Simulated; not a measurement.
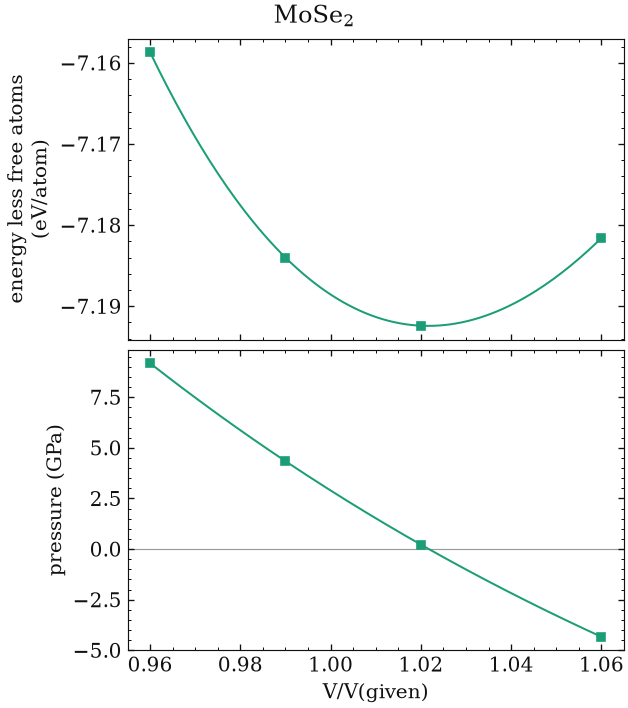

The plot gives the computed energy less free atoms and pressure against V/V(given) for MoSe₂, space group R3m (No. 160).

Cell as given: a = 6.738 Å, b = 6.738 Å, c = 6.738 Å, α = 28.28°, β = 28.28°, γ = 28.28°; 3 atoms.

Method: periodic Kohn-Sham DFT of a crystal at fixed atoms, scaled to the stated factor times the given cell; pressure positive in compression, energy less spherical unpolarised free atoms. Level: PBEsol.

```csv
setting,value
method,all-electron LAPW
relativity,scalar
k mesh,14×14×14
occupations,Fermi–Dirac
smearing width,0.08 eV
basis error target,0.5 (meV/atom)
nucleus,Gaussian
```

V(given) is 20.22 Å³/atom.

### Where does the curve of the energy less free atoms have its lowest point?

The lowest computed point is at V/V(given) 1.02 (−7.1924 eV/atom), and no other minimum shows.

### Read off the course of the pressure.

It falls from 9.2 GPa at V/V(given) 0.96 to −4.3 GPa at 1.06, and changes sign near 1.02.

Limits of the calculation: the atomic fractions, and in a volume scan the shape, are frozen while scaling, which makes layered, chain and framework solids too stiff.

Cost: 4 timed runs behind this (inputs of 3 atoms) took 4.1 to 4.8 min of wall time each, on one thread of Intel Xeon 6975P-C (Granite Rapids). Launch command: `dft run input.yaml --threads 1 --pin off --max-ram 4096MiB --backend cpu --events-out ev --progress --plain --runs-dir out`. The hosts were shared, so the times are rough. The program was a development build.
